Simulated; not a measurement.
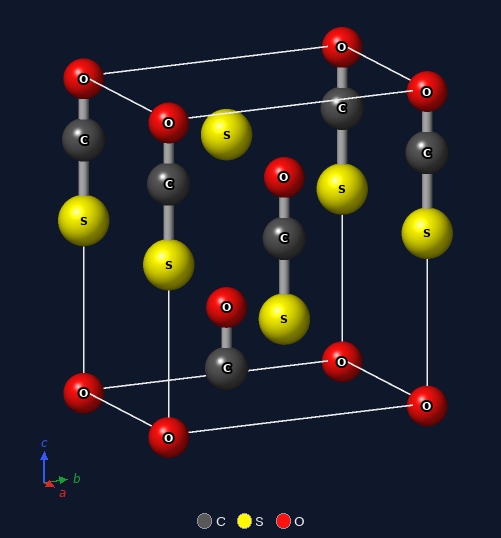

The crystal in a ball-and-stick representation, seen slightly off an axis. The box is the conventional unit cell; atoms on or close to its faces, edges and corners are drawn wherever they repeat.

CSO, space group R3m (No. 160), a = 6.85 Å, b = 6.85 Å, c = 6.07 Å, α = 90.00°, β = 90.00°, γ = 120.00°.

Computational set-up: DFT PBE+D3(BJ), scalar-relativistic, plane waves, PAW, 420 eV cutoff, k-points about 0.25 Å⁻¹ apart, Gaussian smearing of 0.05 eV, no spin polarisation.

Question: Is it conducting or gapped at this level?

Answer: An insulator at this level, with a gap of 4.99 eV on the k-mesh (the true edges may lie between mesh points, so the gap can be somewhat smaller).

Question: Would the cell expand or shrink if it could?

Answer: The computed pressure is -0.6 GPa (stretched: it would shrink).

Provenance: a structure listed in the Materials Project. The cell was then strained or its atoms displaced on purpose. It went into a calculation with the program.

At this level of theory the cell isn't at rest (force components up to 1.0 eV/Å), so its distances can differ from those at equilibrium, the more so the softer the solid.

Time and hardware: the PBE+D3(BJ) single point behind this (3 atoms in its input) took 1.2 s of wall time on one thread (processor not recorded). Command: `dft run input.yaml --threads 1 --pin off --max-ram 1228MiB --backend cpu --events-out ev --progress --plain --runs-dir out`. The program was a development build.
